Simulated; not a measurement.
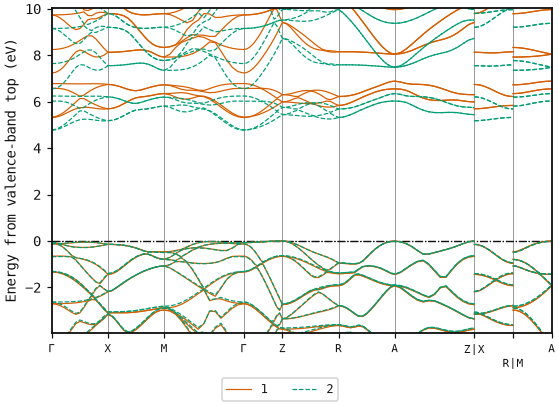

Band structures of HfO2, space group P4_2/nmc (No. 137), 6 atoms in the cell (a = 3.558 Å, c = 5.172 Å (tetragonal axes)), by two methods on the same cell. Each is counted from its own valence-band top.

> Which curve is which? The methods: PBE, r2SCAN.

1 is r2SCAN; 2 is PBE. r2SCAN gives a gap of 5.31 eV along the path and PBE gives a gap of 4.77 eV along the path.

Settings. r2SCAN: built-in PAW, no spin polarisation, no spin-orbit coupling, 8×8×5 k mesh, 500 eV cutoff, Fermi-Dirac smearing of 0.05 eV. PBE: built-in PAW, no spin polarisation, no spin-orbit coupling, 8×8×5 k mesh, 420 eV cutoff, Fermi-Dirac smearing of 0.05 eV.

The cell is at 10 GPa in PBE and 4 GPa in r2SCAN. Spin-orbit coupling is left out, which matters for Hf. LDA, GGA and most meta-GGA functionals understate gaps. The usual form of HfO2 is monoclinic. r2SCAN: the PAW data sets were made with another functional.

Time and hardware: of two timed runs behind this (inputs of 6 atoms), the shorter needed 7.8 s of wall time and the longer 44 s, on 2 threads of AMD EPYC 7R13 (Zen 3) or Intel Xeon at 2.5 GHz (Skylake/Cascade Lake). The hosts were shared with other jobs. The program was a development build.
